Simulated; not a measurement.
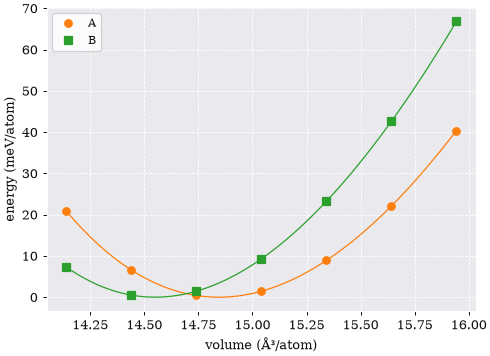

The figure compares two calculations of the energy against volume, each curve from its own zero. The first is for Ge₂Mo, space group I4/mmm (No. 139).

The cell holds 3 atoms.

Calculation: plane-wave DFT, no spin polarisation; energies at scaled volumes of the given cell, shape and fractions fixed, counted from the fit's minimum, third-order Birch-Murnaghan fit. Level: PBEsol.

| setting | value |
| --- | --- |
| k mesh | 11×11×11 |
| occupations | Fermi–Dirac |
| smearing width | 0.05 eV |
| potentials | built-in PAW |
| wave cutoff | 420 eV |
| density cutoff | 1680 eV |

In the second, the level changes from PBEsol to LDA. The second calculation uses k mesh 11×11×11.

Which of A and B is the second calculation, and what did the change do?

B. The equilibrium volume falls from 14.84 to 14.55 Å³/atom (−2.0 %) and the bulk modulus rises from 182 to 191 GPa (+4.9 %).

For both, limits of the calculation: the atomic fractions, and in a volume scan the shape, are frozen while scaling, which makes layered, chain and framework solids too stiff.

V0 and the bulk modulus come from third-order Birch–Murnaghan fits.

Wall times with 3 atoms in the input: PBEsol single point (7 runs), 6.1 to 10 s each; LDA single point (7 runs), 5.2 to 8.8 s each; LDA equation of state, 48 s; PBEsol equation of state, 51 s. They ran on one thread of Intel Xeon at 2.3 GHz. This isn't a like-for-like benchmark. The hosts were shared with other jobs. The program was a development build.
